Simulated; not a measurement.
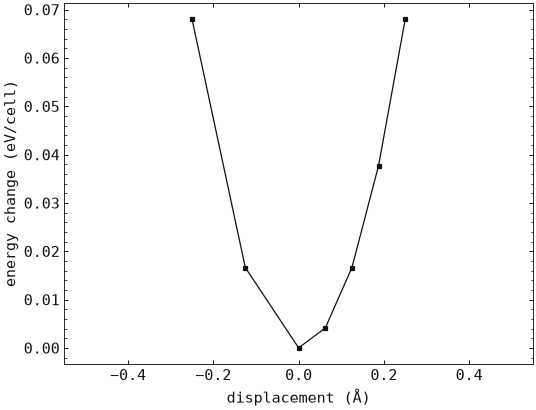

The plot gives the computed energy change against displacement for CsO, space group Immm (No. 71).

Structure:
```yaml
crystal:
  lattice:
    - [-2.16100, 3.21500, 3.75850]
    - [2.16100, -3.21500, 3.75850]
    - [2.16100, 3.21500, -3.75850]
  atoms:
    - { symbol: Cs, position: [0.25000, 0.25000, 0.00000] }
    - { symbol: Cs, position: [0.75000, 0.75000, 0.00000] }
    - { symbol: O, position: [0.62000, 0.00000, 0.62000] }
    - { symbol: O, position: [0.38000, 0.00000, 0.38000] }
```

Method: all atoms of one element of a crystal moved along a line, all else fixed, by plane-wave density functional theory with PAW datasets, free energies less that of the undisturbed cell; scalar-relativistic. Level: LDA, no spin polarisation.

wave cutoff 420 eV; k mesh 8×8×8; occupations Gaussian; smearing width 0.05 eV; k shift (0, 0, 0) (mesh steps); start as given; moved element Cs; direction (0, 0, 1) (Cartesian unit vector).

The points at displacement −0.375, −0.125, 0.25 and 0.5 follow from computed ones by symmetry.

The points at displacement −0.5000 Å, −0.3750 Å, 0.3125 Å, 0.3750 Å, 0.4375 Å and 0.5000 Å are left out of the plot. What values does the calculation give there?

```tsv
displacement (Å)	energy change (eV/cell)
-0.5000	0.2958
-0.3750	0.1589
0.3125	0.1082
0.3750	0.1589
0.4375	0.2212
0.5000	0.2958
```

Limits of the calculation: reference crystal is not relaxed.

Cost: 9 of the runs behind this (LDA single point; inputs of 4 atoms) took 14 to 22 s of wall time each (median 16 s), on one thread of Arm Neoverse V2. Launch command: `dft run input.yaml --threads 1 --pin off --max-ram 2560MiB --backend cpu --events-out ev --progress --plain --runs-dir out`. The hosts were shared with other jobs. The program was a development build.
